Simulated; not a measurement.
**Run report: Al, band-structure calculation**

Al (1 atom in the cell), computed with DFT, LDA, all-electron LAPW, scalar-relativistic, no spin polarisation.

The structure derives from an entry of the Crystallography Open Database. It belongs to a series of runs on one base structure; here: equal xy, yz and zx shear strains of -1 %. Figures and captions count atoms from 1; the log counts them from 0 in places.

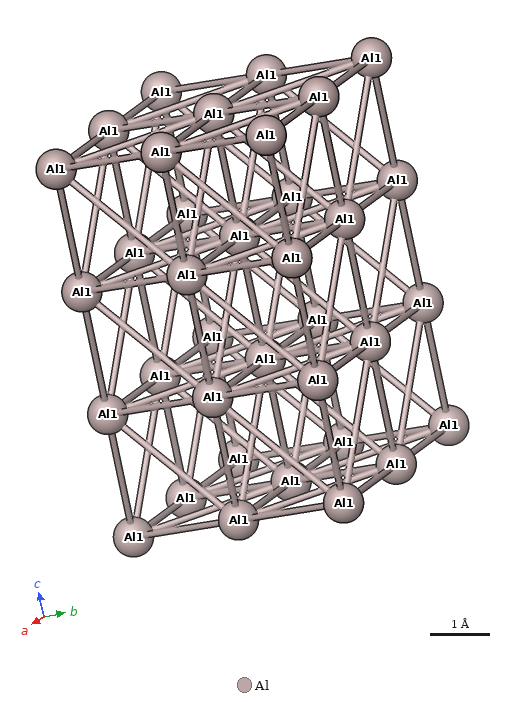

**Figure 1.** The structure as given in the input (ball-and-stick view of the cell of the calculation, repeated 2 × 2 × 3, seen slightly off an axis; atoms are numbered from 1 in the order of the input). Near neighbours in the crystal (not all of them lie inside the picture): Al has 12 Al at 2.85 to 2.88 Å.

The input:
```yaml
crystal:
  lattice:
    - [-0.0202398, 2.0138601, 2.0138601]
    - [2.0138601, -0.0202398, 2.0138601]
    - [2.0138601, 2.0138601, -0.0202398]
  atoms:
    - { symbol: Al, position: [0.0, 0.0, 0.0] }
kpoints:
  mp_grid: { grid: [17, 17, 17] }
  band_path:
    path:
      - [0.0, 0.0, 0.0]
      - [0.5, 0.5, 0.5]
      - [0.2525443832, 0.5, 0.7474556168]
      - [-0.2525443832, 0.2525443832, 0.5]
      - [0.0, 0.0, 0.5]
      - [0.0, 0.0, 0.0]
      - [-0.3762721916, 0.0, 0.3762721916]
      - [0.0, 0.3762721916, 0.6237278084]
      - [0.0, 0.5, 0.5]
    npoints: 5
scf:
  occupations: { method: fermi_dirac, width: 0.03 }
hamiltonian:
  xc: lda
  pseudopotentials: { kind: all_electron, lapw: { basis_error: 0.0005 } }
output:
  forces: true
  stress: true
  eigenvalues: true
```

Machine: 1 thread of Intel Xeon (Sapphire Rapids), 64 GiB of memory available, shared host.

Launch command:
```bash
dft run input.yaml --threads 1 --pin off --max-ram 3072MiB --backend cpu --events-out ev --progress --plain --runs-dir out
```

Output:
```
LAPW: plane waves up to 6.252 Å⁻¹, error target 5.0e-4 eV per atom; small_component_spin mean_spin; Al in spheres of 1.424 Å, 11 of its electrons in bands, Dirac shells [] (how accurate: hamiltonian.pseudopotentials.lapw.basis_error, Limitations)
Engine: dft, x86_64-unknown-linux-gnu
Pseudopotentials: kind: all_electron
Pseudopotential: Al, LAPW, valence charge 11, lapw/all_electron/scalar/gaussian/Al, Koelling and Harmon's equation, gaussian nucleus
Functional definition: SPW92
  exchange = slater_x
  correlation = pw_c
Crystal: 1 atoms, lattice volume = 16.581 Å³
Basis set: ecut = 148.9117229078468 eV, 65 PW (Γ), exchange–correlation at level 2
Bands: 10, of which v1, the nominal top of the filled ones, is band 6 counted from 1 (5 counted from 0)
Symmetry: 12 space group operations
Space group: R-3m (ITA 166), of the structure as read, at distance tolerance 2.5e-5 Å
k-points: 489 of 4913
Non-local potential: Al, projectors of the file, none
Initial density: superposition of atomic densities (chi_scale 0.1, normalization cell)
Initial wavefunctions: plane waves of lowest kinetic energy (no species holds an atomic orbital)
Functional: x = slater, c = lda
iter 1 solved again at ethr=1.01e-4 eV; its pass at ethr=1.00e-1 eV (dr2=1.11e-2 eV) is discarded
SCF iter   1: F=—  HF=-6582.990033 eV  |F-HF|=—  |Δ(HF+E_count)|=         —  Δρ=1.09e-2  dr2=1.12e-2  ethr=1.01e-4  ⟨swp⟩=3.4  Hψ=37791  notcnv=0
preconditioner: auto → none  [metal: Δε(μ)=0.010 eV  Ē_g=13.121 eV  σ=0.030 eV  W_gap=0.09  n_scr=0 (ndim 8)  ℏωp=15.8 eV  f_vac=0.000  D(μ)=0.51/eV (n_scr^D=0)]
SCF iter   2: F=—  HF=-6582.965967 eV  |F-HF|=—  |Δ(HF+E_count)|=   2.41e-2  Δρ=5.13e-3  dr2=2.53e-3  ethr=1.01e-4  ⟨swp⟩=2.0  Hψ=14678  notcnv=0
iter 3 solved again at ethr=1.26e-7 eV; its pass at ethr=2.30e-5 eV (dr2=1.38e-5 eV) is discarded
SCF iter   3: F=—  HF=-6582.960929 eV  |F-HF|=—  |Δ(HF+E_count)|=   5.04e-3  Δρ=3.35e-4  dr2=1.39e-5  ethr=1.26e-7  ⟨swp⟩=2.0  Hψ=24178  notcnv=0
SCF iter   4: F=—  HF=-6582.960904 eV  |F-HF|=—  |Δ(HF+E_count)|=   2.50e-5  Δρ=7.54e-5  dr2=9.33e-7  ethr=1.26e-7  ⟨swp⟩=2.0  Hψ=13468  notcnv=0
SCF iter   5: F=-6582.960904 eV  HF=-6582.960904 eV  |F-HF|=6.63e-10  |Δ(HF+E_count)|=   1.89e-7  Δρ=2.11e-6  dr2=4.67e-10  ethr=8.48e-9  ⟨swp⟩=2.0  Hψ=13468  notcnv=0
SCF 1 converged in 5 iterations: F = -6582.960904 eV  dr2 = 4.67e-10
NSCF: frozen V_eff on 41 k-points
SCF converged after 5 iterations
Free energy (F): -6582.960904 eV
Harris-Foulkes:  -6582.960904 eV  (|F-HF|=6.63e-10)
Internal energy: -6582.959488 eV  (E = F + TS)
E sigma→0 (E₀):  -6582.960196 eV
Entropy (-TS):   -0.001416 eV (-1.416 meV/atom)
Fermi energy:    9.552096 eV
--- Per-component energies (eV) ---
  E_band       = -502.070327
  E_kinetic    = 6588.495163
  E_xc         = -481.554778
  E_electrostatic = -12689.899873  (all electrons and nuclei)
  E_smearing   = -0.001416  (= −TS)
  E_closure    = 0.000000  (closes the sum)
  E_atoms      = -6578.785301  (free atoms, spherical and without spin; not in F)
  Σ components = -6582.960904   (vs F -6582.960904, Δ=0.00e0)
  Basis errors (estimates in eV, not in F): energy 1.4e-4 per atom: plane waves 1.4e-4 (6.9e-5 summed), levels above the bands 4.1e-206, relativity 4.8e-10, radial functions 4.2e-6, core shells 3.9e-14; eigenvalues (radial functions only) 2.9e-5; not estimated: angular momenta, meshes, grids; target (lapw.basis_error) 5.0e-4; muffin-tin radii Al 1.424 Å
--- Forces (eV/Å), atoms counted from 1 ---
  atom   1  Al     0.00000000    -0.00000000     0.00000000
  max |Σ_I F_I| component: 1.64e-32 eV/Å
--- Stress (GPa, compression-positive) ---
       -3.619043       0.288669       0.288669
        0.288669      -3.619043       0.288669
        0.288669       0.288669      -3.619043
  P = ⅓ Tr σ = -3.6190 GPa (-36.190 kbar)
--- Band table (eV; the first three rows and the last of 489) ---
  k-point 0: bands = ["-93.0471", "-55.2389", "-55.2389", "-55.2355", "-1.5053", "21.9486", "21.9486", "22.4132", "23.2189", "23.2189"]
  k-point 1: bands = ["-93.0470", "-55.2395", "-55.2390", "-55.2357", "-1.4123", "20.3185", "21.5870", "21.9813", "23.7196", "23.9344"]
  k-point 2: bands = ["-93.0467", "-55.2415", "-55.2393", "-55.2361", "-1.1337", "17.9885", "21.0459", "21.4196", "24.1745", "24.6326"]
  k-point 488: bands = ["-93.0440", "-55.2588", "-55.2432", "-55.2428", "5.0315", "5.6019", "18.8460", "19.5933", "21.0827", "21.8705"]
```

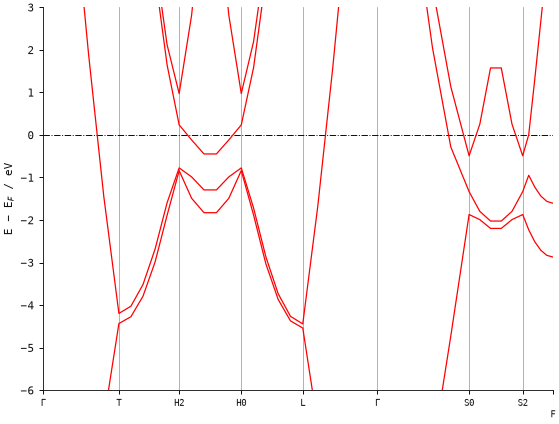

**Figure 2.** Band structure along Γ–T–H2–H0–L–Γ–S0–S2–F, with energies from the Fermi level. Bands cross the Fermi level: a metal at this level of theory.

Key numbers:

- outcome: converged
- space group (tolerance 0.01 Å): R-3m (166)
- electrons in bands: 11
- free energy: −6582.9609 eV
- Fermi energy: 9.552 eV
- pressure: −3.62 GPa
- electronic character: metal
- largest force (length of the vector): under 0.001 eV/Å
- wall time: 10 s
- peak memory: 0.36 GiB
